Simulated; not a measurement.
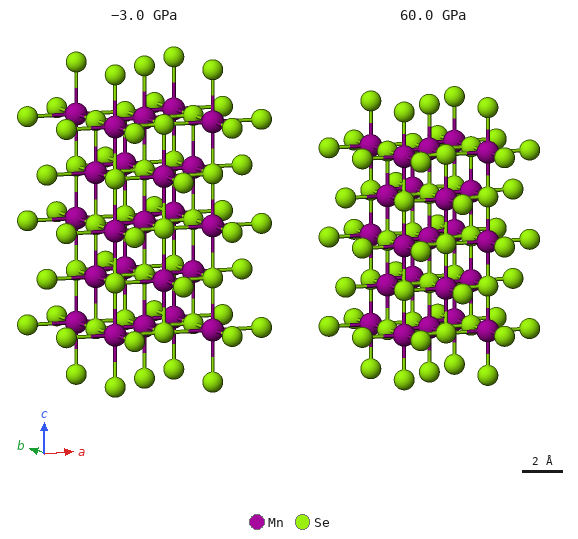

Crystalline MnSe (set up in Fm-3m), relaxed (cell and atoms) at several target pressures. The picture shows the first and the last member. A ball-and-stick model of the conventional cell (4 times the calculation's cell), repeated 1 × 1 × 2 with one cell outlined, seen slightly off an axis. Lengths and directions refer to the drawn axes.

Computed with an electronic-structure code: DFT PBEsol, scalar-relativistic, plane waves, PAW. (plane-wave cutoff 420 eV; k-point mesh 14 × 14 × 14 at −3.0 to 15.0, 16 × 16 × 16 at 30.0 and 60.0 GPa; occupations gaussian; smearing width 0.1 eV; collinear spin; cell and atoms relaxed; force threshold 0.008 eV/Å)

| pressure (GPa) | volume (Å³/atom) | a (Å) |
| --- | --- | --- |
| −3.0 | 18.914 | 5.329 |
| 0.0 | 18.049 | 5.246 |
| 3.0 | 17.285 | 5.171 |
| 8.0 | 16.096 | 5.050 |
| 15.0 | 15.137 | 4.947 |
| 30.0 | ? | ? |
| 60.0 | 11.925 | 4.569 |

### Estimate the missing row from the others, and compare with the calculation.

Murnaghan's form V = V₀(1 + B′P/B₀)^(−1/B′), with V₀ = 18.049 Å³ from the row at zero pressure, fits the other rows with B₀ = 61.7 GPa and B′ = 3.62 (largest miss 0.133 Å³). At 30.0 GPa it gives 18.049 × (1 + 3.62 × 30.0/61.7)^(−1/3.62) = 13.635 Å³ per atom. The calculation gives 13.540 Å³/atom (a = 4.767 Å). The estimate is 0.095 Å³/atom too high. From the first member to the last: Se–Se 3.768 → 3.231 Å, Mn–Se 2.664 → 2.285 Å.

The whole series:

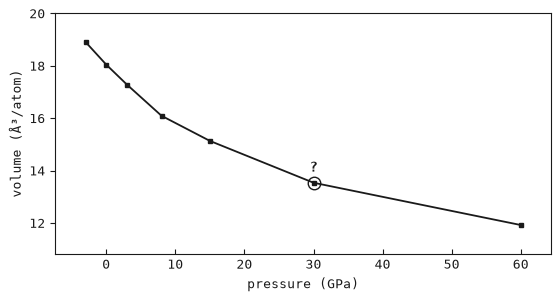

The cells carry a magnetic moment (4.2 to 2.2 μB per cell, summed over the sites, first to last member); only the order that this cell allows was tried.

Whether another phase lies lower wasn't checked.

Time and hardware: 7 of the runs behind this (inputs of 2 atoms) needed 26 to 51 s of wall time each (median 44 s), on one thread of Arm Neoverse V1. Of these: PBEsol cell relaxation, 26 s. Launch command: `dft run input.yaml --threads 1 --pin off --max-ram 2560MiB --backend cpu --events-out ev --progress --plain --runs-dir out`. The hosts were shared, so the times are rough. The program was a development build.
